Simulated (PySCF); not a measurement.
## Charges calculation of Ti

The run: charges calculation of Ti (Im-3m, 1 atom in the cell). Method and program: Kohn-Sham DFT of a periodic cell in Gaussian orbitals, PBE0(a), pob-tzvp-rev2 (all-electron), no spin polarisation (PySCF 2.14.0).

The structure derives from an entry of the Crystallography Open Database. It belongs to a series of runs on one base structure; here: exact exchange share = 0.25.

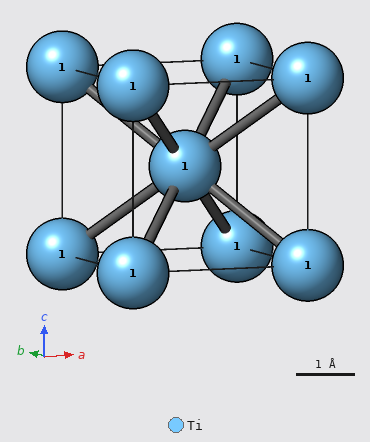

*The structure as given in the input (ball-and-stick view of the cell 2 times as large as that of the calculation, set on its symmetry axes, seen slightly off an axis; atoms are numbered from 1 in the order of the input). An atom can appear more than once, as a periodic image.*

Near neighbours in the periodic cell (some may lie outside the picture): Ti has 8 Ti at 2.84 Å.

## Summary

- outcome: converged
- space group (tolerance 0.01 Å): Im-3m (229)
- electrons in bands: 22
- free energy: −23108.3865 eV
- total energy: −23108.3459 eV
- Fermi energy: 14.444 eV
- gap on the k-point mesh: none (metallic)
- hardware: 4 threads of Intel Xeon @ 2.50GHz (Skylake/Cascade Lake), 189 GiB of memory available, shared host
- wall time: 4.5 min (CPU time 13 min)
- peak memory: 1.5 GiB

Points of doubt noted for this run: coarse mesh; mesh coarse for exact exchange. The k-point mesh may be coarse for a cell of this size, so the results may not be converged.

## Input file
```python
import json
import numpy as np
from pyscf.pbc import gto, scf, dft, df

cell = gto.Cell()
cell.basis = 'pob-tzvp-rev2'
cell.fromfile('Ti.cif')
cell.exp_to_discard = 0.1
cell.precision = 1e-08
cell.max_memory = 5880  # MB
cell.verbose = 4
cell.build()

res = {}
kpts = cell.make_kpts([3, 3, 3])
mf = dft.KRKS(cell, kpts, xc='0.25*HF + 0.75*GGA_X_PBE, GGA_C_PBE', exxdiv='ewald')
mf = mf.density_fit()
mf.with_df._cderi = 'cderi.h5'  # three-centre integrals saved by an earlier run on this cell, basis and mesh
mf = mf.smearing(sigma=0.00183747, method='fermi')  # hartree
mf.conv_tol = 1e-07
mf.max_cycle = 60

mf.kernel()
res.update(converged=bool(mf.converged), e_tot=mf.e_tot, nelec=cell.nelectron, nao=cell.nao, mesh=list(map(int, cell.mesh)), a=cell.lattice_vectors().tolist(), coords=cell.atom_coords().tolist(),
           mo_energy=[np.real(x).tolist() for x in mf.mo_energy], mo_occ=[np.real(x).tolist() for x in mf.mo_occ])
res.update(e_free=mf.e_free, e_zero=mf.e_zero)
res.update(kpts=cell.get_scaled_kpts(kpts).tolist())
res['parts'] = {k: float(np.real(v)) for k, v in mf.scf_summary.items() if np.isscalar(v)}
json.dump(res, open('results.json', 'w'))
if not mf.converged:
    raise SystemExit('SCF not converged')

print('levels (eV)')
for i, kp in enumerate(res['kpts'][:40]):
    print('k %7.4f %7.4f %7.4f  ' % tuple(kp), ' '.join('%.3f' % (x * 27.211386) for x in res['mo_energy'][i][:16]))

# Mulliken populations
dm, s = np.asarray(mf.make_rdm1()), np.asarray(mf.get_ovlp())
sites = cell.aoslice_by_atom()[:, 2:]
tot = np.einsum('kij,kji->i', dm, s).real / len(kpts)
res['mulliken'] = [cell.atom_charge(i) - tot[a0:a1].sum() for i, (a0, a1) in enumerate(sites)]
print('Mulliken charges', np.round(res['mulliken'], 5))
res['meta_lowdin'] = mf.mulliken_meta()[1].tolist()
res['done'] = True
json.dump(res, open('results.json', 'w'))
```

## File Ti.cif
```
data_Ti
_cell_length_a 2.84229538
_cell_length_b 2.84229538
_cell_length_c 2.84229538
_cell_angle_alpha 109.47122063
_cell_angle_beta 109.47122063
_cell_angle_gamma 109.47122063
_space_group_name_H-M_alt 'P1'
_space_group_name_Hall 'P 1'
_space_group_IT_number 1
loop_
_space_group_symop_operation_xyz
'x,y,z'
loop_
_atom_site_label
_atom_site_type_symbol
_atom_site_symmetry_multiplicity
_atom_site_Wyckoff_symbol
_atom_site_fract_x
_atom_site_fract_y
_atom_site_fract_z
_atom_site_occupancy
Ti1 Ti 1 a 0.0000000000 0.0000000000 0.0000000000 1
```

Run as:
```bash
OMP_NUM_THREADS=4 python -u run.py > log
```

## Log
```
Discarded 0 diffused primitive functions, 0 contracted functions

******** <class 'pyscf.pbc.scf.smearing.SmearingKRKS'> ********
method = SmearingKRKS
initial guess = minao
damping factor = 0
level_shift factor = 0
DIIS = <class 'pyscf.scf.diis.CDIIS'>
diis_start_cycle = 1
diis_space = 8
diis_damp = 0
SCF conv_tol = 1e-07
SCF conv_tol_grad = None
SCF max_cycles = 60
direct_scf = True
direct_scf_tol = 1e-13

******** PBC SCF flags ********
N kpts = 27
Exchange divergence treatment (exxdiv) = ewald
    madelung (= occupied orbital energy shift) = 0.19559205802891466
    Total energy shift due to Ewald probe charge = -1/2 * Nelec*madelung = -2.15151263832
Smearing method = fermi
DF object = <pyscf.pbc.df.df.GDF object>
XC functionals = 0.25*HF + 0.75*GGA_X_PBE, GGA_C_PBE
small_rho_cutoff = 0
radial grids:
    Treutler-Ahlrichs [JCP 102, 346 (1995); DOI:10.1063/1.469408] (M4) radial grids

becke partition: Becke, JCP 88, 2547 (1988); DOI:10.1063/1.454033
pruning grids: <function nwchem_prune>
grids dens level: 3
symmetrized grids: False
atomic radii adjust function: <function treutler_atomic_radii_adjust>
Set gradient conv threshold to 0.000316228

******** <class 'pyscf.pbc.df.rsdf_builder._RSNucBuilder'> ********
mesh = [11 11 11] (1331 PWs)
ke_cutoff = 17.105414298080397
omega = 0.5061333685020205
exclude_d_aux = False
exclude_dd_block = True
j2c_eig_always = False
has_long_range = True
tot grids = 20028
cell vol = 119.284039  sum(weights) = 119.286851
nelec by numeric integration = 22.000058299159846
init E= -854.950614800836
    sigma = 0.00183747  Optimized mu = 0.592956907866  entropy = 0.836708011695
nelec by numeric integration = 22.00004217777044
    Total E(T) = -849.160333683176  Free energy = -849.161871109046  E0 = -849.161102396111
cycle= 1 E= -849.160333683176  delta_E= 5.79  |g|= 3.28  |ddm|=  417
    sigma = 0.00183747  Optimized mu = 0.469346149145  entropy = 0.812220615378
nelec by numeric integration = 22.0000331191819
    Total E(T) = -849.152577650575  Free energy = -849.154070081589  E0 = -849.153323866082
cycle= 2 E= -849.152577650575  delta_E= 0.00776  |g|= 3.19  |ddm|= 9.96
    sigma = 0.00183747  Optimized mu = 0.538327088781  entropy = 0.81216421964
nelec by numeric integration = 22.0000384191899
    Total E(T) = -849.215326022747  Free energy = -849.216818350135  E0 = -849.216072186441
cycle= 3 E= -849.215326022747  delta_E= -0.0627  |g|= 0.329  |ddm|= 4.79
    sigma = 0.00183747  Optimized mu = 0.530847895447  entropy = 0.810143315646
nelec by numeric integration = 22.00003799833137
    Total E(T) = -849.216072108503  Free energy = -849.217560722542  E0 = -849.216816415522
cycle= 4 E= -849.216072108503  delta_E= -0.000746  |g|= 0.00327  |ddm|= 0.567
    sigma = 0.00183747  Optimized mu = 0.530888973  entropy = 0.727456940137
nelec by numeric integration = 22.000038783241408
    Total E(T) = -849.217062704505  Free energy = -849.218399384809  E0 = -849.217731044657
cycle= 5 E= -849.217062704505  delta_E= -0.000991  |g|= 0.0139  |ddm|= 1.19
    sigma = 0.00183747  Optimized mu = 0.530811189872  entropy = 0.810199875202
nelec by numeric integration = 22.00003798074007
    Total E(T) = -849.216070873612  Free energy = -849.217559591576  E0 = -849.216815232594
cycle= 6 E= -849.216070873612  delta_E= 0.000992  |g|= 0.00275  |ddm|= 1.23
    sigma = 0.00183747  Optimized mu = 0.530815758934  entropy = 0.801190826897
nelec by numeric integration = 22.000037922099295
    Total E(T) = -849.216170073138  Free energy = -849.217642237247  E0 = -849.216906155192
cycle= 7 E= -849.216170073138  delta_E= -9.92e-05  |g|= 0.00772  |ddm|= 0.419
    sigma = 0.00183747  Optimized mu = 0.530794936992  entropy = 0.811812024165
nelec by numeric integration = 22.00003782502406
    Total E(T) = -849.216051843824  Free energy = -849.217543524064  E0 = -849.216797683944
cycle= 8 E= -849.216051843824  delta_E= 0.000118  |g|= 0.00089  |ddm|= 0.58
    sigma = 0.00183747  Optimized mu = 0.530795252392  entropy = 0.811704004179
nelec by numeric integration = 22.000037825165805
    Total E(T) = -849.216053216046  Free energy = -849.217544697803  E0 = -849.216798956925
cycle= 9 E= -849.216053216046  delta_E= -1.37e-06  |g|= 0.00099  |ddm|= 0.0132
    sigma = 0.00183747  Optimized mu = 0.530802917482  entropy = 0.812181058475
nelec by numeric integration = 22.0000378425354
    Total E(T) = -849.21604714566  Free energy = -849.21753950399  E0 = -849.216793324825
cycle= 10 E= -849.21604714566  delta_E= 6.07e-06  |g|= 0.000323  |ddm|= 0.109
    sigma = 0.00183747  Optimized mu = 0.53080289927  entropy = 0.812215544629
nelec by numeric integration = 22.000037843172002
    Total E(T) = -849.216046738363  Free energy = -849.21753916006  E0 = -849.216792949211
cycle= 11 E= -849.216046738363  delta_E= 4.07e-07  |g|= 0.0002  |ddm|= 0.0197
    sigma = 0.00183747  Optimized mu = 0.530803403072  entropy = 0.812222463988
nelec by numeric integration = 22.000037841336407
    Total E(T) = -849.216046658771  Free energy = -849.217539093182  E0 = -849.216792875976
cycle= 12 E= -849.216046658771  delta_E= 7.96e-08  |g|= 9.87e-05  |ddm|= 0.0189
    sigma = 0.00183747  Optimized mu = 0.530803384984  entropy = 0.812152714339
```

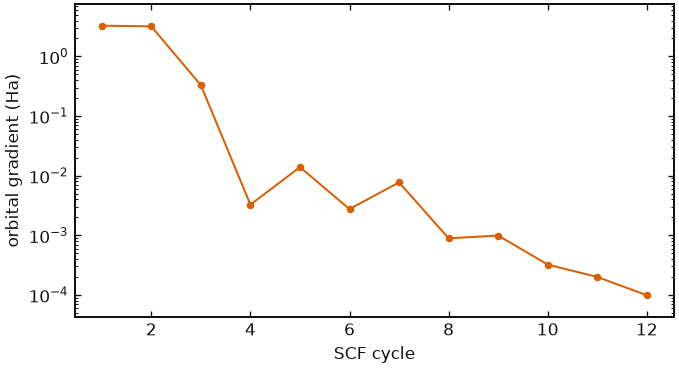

*Convergence of the self-consistent field: orbital gradient against the SCF cycle.*

The residual falls unevenly and jumps up by a factor of two or more 2 times on the way down.

```
nelec by numeric integration = 22.000037839672604
    Total E(T) = -849.216047469986  Free energy = -849.217539776234  E0 = -849.21679362311
Extra cycle  E= -849.216047469986  delta_E= -8.11e-07  |g|= 0.000586  |ddm|= 0.0353
converged SCF energy = -849.216047469986
levels (eV)
k  0.0000  0.0000  0.0000   -4854.864 -524.341 -434.068 -434.068 -434.068 -46.195 -21.225 -21.225 -21.225 6.179 15.910 15.910 15.910 18.308 18.308 44.040
k  0.0000  0.0000  0.3333   -4854.864 -524.342 -434.068 -434.068 -434.068 -46.079 -21.835 -21.414 -21.233 9.607 13.452 15.743 17.998 18.526 18.636 31.334
k  0.0000  0.0000  0.6667   -4854.864 -524.342 -434.068 -434.068 -434.068 -46.079 -21.835 -21.414 -21.233 9.607 13.452 15.743 17.998 18.526 18.636 31.334
k  0.0000  0.3333 -0.0000   -4854.864 -524.342 -434.068 -434.068 -434.068 -46.079 -21.835 -21.414 -21.233 9.607 13.452 15.743 17.998 18.526 18.636 31.334
k  0.0000  0.3333  0.3333   -4854.864 -524.343 -434.068 -434.068 -434.068 -46.021 -21.775 -21.775 -21.327 12.371 14.429 14.432 18.429 18.429 24.165 27.272
k  0.0000  0.3333  0.6667   -4854.864 -524.342 -434.068 -434.068 -434.068 -46.079 -21.835 -21.414 -21.233 9.607 13.452 15.742 17.998 18.526 18.636 31.334
k  0.0000  0.6667 -0.0000   -4854.864 -524.342 -434.068 -434.068 -434.068 -46.079 -21.835 -21.414 -21.233 9.607 13.452 15.743 17.998 18.526 18.636 31.334
k  0.0000  0.6667  0.3333   -4854.864 -524.342 -434.068 -434.068 -434.068 -46.079 -21.835 -21.414 -21.233 9.607 13.452 15.742 17.998 18.526 18.636 31.334
k  0.0000  0.6667  0.6667   -4854.864 -524.343 -434.068 -434.068 -434.068 -46.021 -21.775 -21.775 -21.327 12.371 14.429 14.432 18.429 18.429 24.165 27.272
k  0.3333  0.0000 -0.0000   -4854.864 -524.342 -434.069 -434.068 -434.068 -46.079 -21.835 -21.414 -21.233 9.607 13.452 15.742 17.998 18.526 18.636 31.334
k  0.3333  0.0000  0.3333   -4854.864 -524.343 -434.068 -434.068 -434.068 -46.021 -21.775 -21.775 -21.327 12.371 14.431 14.431 18.429 18.429 24.165 27.272
k  0.3333  0.0000  0.6667   -4854.864 -524.342 -434.069 -434.068 -434.068 -46.079 -21.835 -21.414 -21.233 9.607 13.452 15.742 17.998 18.526 18.636 31.334
k  0.3333  0.3333 -0.0000   -4854.864 -524.343 -434.068 -434.068 -434.068 -46.021 -21.775 -21.775 -21.326 12.371 14.431 14.433 18.429 18.429 24.165 27.272
k  0.3333  0.3333  0.3333   -4854.864 -524.343 -434.068 -434.068 -434.068 -46.021 -21.775 -21.775 -21.326 12.371 14.431 14.432 18.429 18.429 24.165 27.272
k  0.3333  0.3333  0.6667   -4854.864 -524.342 -434.068 -434.068 -434.068 -45.991 -21.750 -21.627 -21.627 11.668 12.463 17.339 17.339 18.401 19.859 31.115
k  0.3333  0.6667  0.0000   -4854.864 -524.342 -434.069 -434.068 -434.068 -46.079 -21.835 -21.414 -21.233 9.607 13.452 15.742 17.998 18.526 18.636 31.334
k  0.3333  0.6667  0.3333   -4854.864 -524.342 -434.068 -434.068 -434.068 -45.991 -21.750 -21.627 -21.627 11.668 12.463 17.339 17.339 18.401 19.859 31.115
k  0.3333  0.6667  0.6667   -4854.864 -524.342 -434.068 -434.068 -434.068 -45.991 -21.750 -21.627 -21.627 11.668 12.463 17.339 17.339 18.401 19.859 31.115
k  0.6667  0.0000 -0.0000   -4854.864 -524.342 -434.069 -434.068 -434.068 -46.079 -21.835 -21.414 -21.233 9.607 13.452 15.742 17.998 18.526 18.636 31.334
k  0.6667  0.0000  0.3333   -4854.864 -524.342 -434.069 -434.068 -434.068 -46.079 -21.835 -21.414 -21.233 9.607 13.452 15.742 17.998 18.526 18.636 31.334
k  0.6667  0.0000  0.6667   -4854.864 -524.343 -434.068 -434.068 -434.068 -46.021 -21.775 -21.775 -21.327 12.371 14.431 14.431 18.429 18.429 24.165 27.272
k  0.6667  0.3333  0.0000   -4854.864 -524.342 -434.069 -434.068 -434.068 -46.079 -21.835 -21.414 -21.233 9.607 13.452 15.742 17.998 18.526 18.636 31.334
k  0.6667  0.3333  0.3333   -4854.864 -524.342 -434.068 -434.068 -434.068 -45.991 -21.750 -21.627 -21.627 11.668 12.463 17.339 17.339 18.401 19.859 31.115
k  0.6667  0.3333  0.6667   -4854.864 -524.342 -434.068 -434.068 -434.068 -45.991 -21.750 -21.627 -21.627 11.668 12.463 17.339 17.339 18.401 19.859 31.115
k  0.6667  0.6667 -0.0000   -4854.864 -524.343 -434.068 -434.068 -434.068 -46.021 -21.775 -21.775 -21.326 12.371 14.431 14.433 18.429 18.429 24.165 27.272
k  0.6667  0.6667  0.3333   -4854.864 -524.342 -434.068 -434.068 -434.068 -45.991 -21.750 -21.627 -21.627 11.668 12.463 17.339 17.339 18.401 19.859 31.115
k  0.6667  0.6667  0.6667   -4854.864 -524.343 -434.068 -434.068 -434.068 -46.021 -21.775 -21.775 -21.326 12.371 14.431 14.432 18.429 18.429 24.165 27.272
Mulliken charges [0.]
 ** Mulliken pop on meta-lowdin orthogonal AOs **
 ** Mulliken pop  **
pop of  0 Ti 1s           1.99999
pop of  0 Ti 2s           1.99987
pop of  0 Ti 3s           1.99979
pop of  0 Ti 4s           1.07489
pop of  0 Ti 5s           0.01484
pop of  0 Ti 6s           0.00074
pop of  0 Ti 2px          1.99996
pop of  0 Ti 2py          1.99996
pop of  0 Ti 2pz          1.99996
pop of  0 Ti 3px          1.99953
pop of  0 Ti 3py          1.99953
pop of  0 Ti 3pz          1.99953
pop of  0 Ti 4px          0.01933
pop of  0 Ti 4py          0.01938
pop of  0 Ti 4pz          0.01946
pop of  0 Ti 5px          0.00470
pop of  0 Ti 5py          0.00471
pop of  0 Ti 5pz          0.00473
pop of  0 Ti 3dxy         0.52691
pop of  0 Ti 3dyz         0.56961
pop of  0 Ti 3dz^2        0.57966
pop of  0 Ti 3dxz         0.52720
pop of  0 Ti 3dx2-y2      0.59952
pop of  0 Ti 4dxy         0.00667
pop of  0 Ti 4dyz         0.00562
pop of  0 Ti 4dz^2        0.00533
pop of  0 Ti 4dxz         0.00668
pop of  0 Ti 4dx2-y2      0.00477
pop of  0 Ti 5dxy         0.00071
pop of  0 Ti 5dyz         0.00060
pop of  0 Ti 5dz^2        0.00058
pop of  0 Ti 5dxz         0.00071
pop of  0 Ti 5dx2-y2      0.00052
pop of  0 Ti 4f-3         0.00072
pop of  0 Ti 4f-2         0.00047
pop of  0 Ti 4f-1         0.00041
pop of  0 Ti 4f+0         0.00078
pop of  0 Ti 4f+1         0.00044
pop of  0 Ti 4f+2         0.00077
pop of  0 Ti 4f+3         0.00042
 ** Mulliken atomic charges  **
charge of    0Ti =     -0.00000
```
